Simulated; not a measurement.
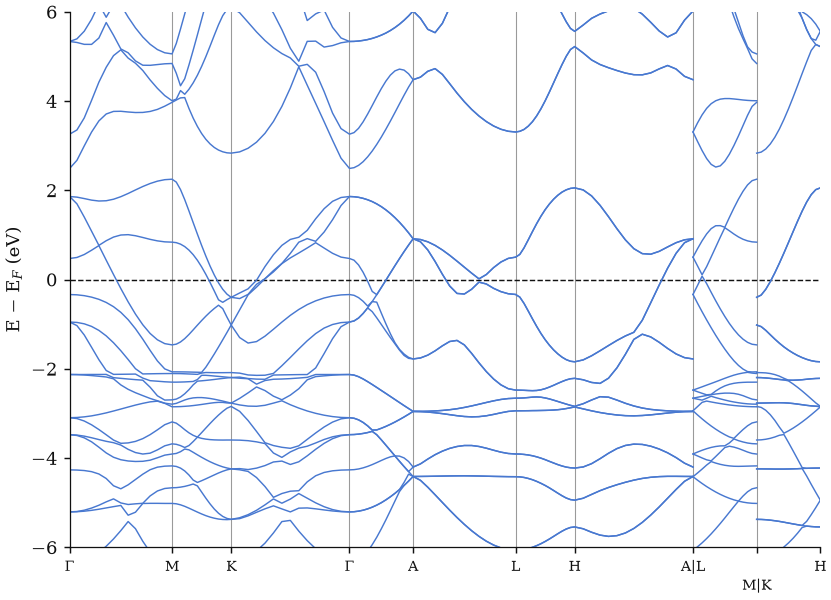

Band structure. Energies are counted from the Fermi level.

### What lattice type does the k path imply?

A hexagonal (primitive) lattice: the path Γ–M–K–Γ–A–L–H–A|L–M|K–H runs through the special points of its Brillouin zone.

System: NiAs-type PdTe, space group P6_3/mmc (No. 194), 4 atoms in the cell.

```
Te Pd
1.0
     4.15210    0.00000    0.00000
    -2.07605    3.59582    0.00000
     0.00000    0.00000    5.78534
Te Pd
2 2
Direct
  0.66667 0.33333 0.75000
  0.33333 0.66667 0.25000
  0.00000 0.00000 0.50000
  0.00000 0.00000 0.00000
```

Level of theory: PBEsol, built-in PAW, no spin polarisation, no spin-orbit coupling, 6×6×4 k mesh, 420 eV cutoff, Fermi-Dirac smearing of 0.05 eV.

### Is there a gap at the Fermi level?

A metal: bands cross the Fermi level along this path.

### Which levels at A lie nearest to the Fermi level?

At A the nearest levels lie 1.78 eV below and 0.91 eV above the Fermi level.

Spin-orbit coupling is left out, which matters for Te. The PAW data sets were made with another functional. The k mesh is thin for a metal, so its Fermi level is uncertain. The cell is under a strain of +2 % (uniaxial). Bands are joined in order of energy, so crossings between the computed points show as kinks or gaps.

The PBEsol band structure behind this (4 atoms in its input) took 9.3 s of wall time on 2 threads of Arm Neoverse V1, with a peak memory of 0.48 GiB. The command was `dft run input.yaml --threads 2 --pin off --max-ram 5632MiB --backend cpu --events-out ev --progress --plain --runs-dir out`. The host was shared, so the time is rough. The program was a development build.
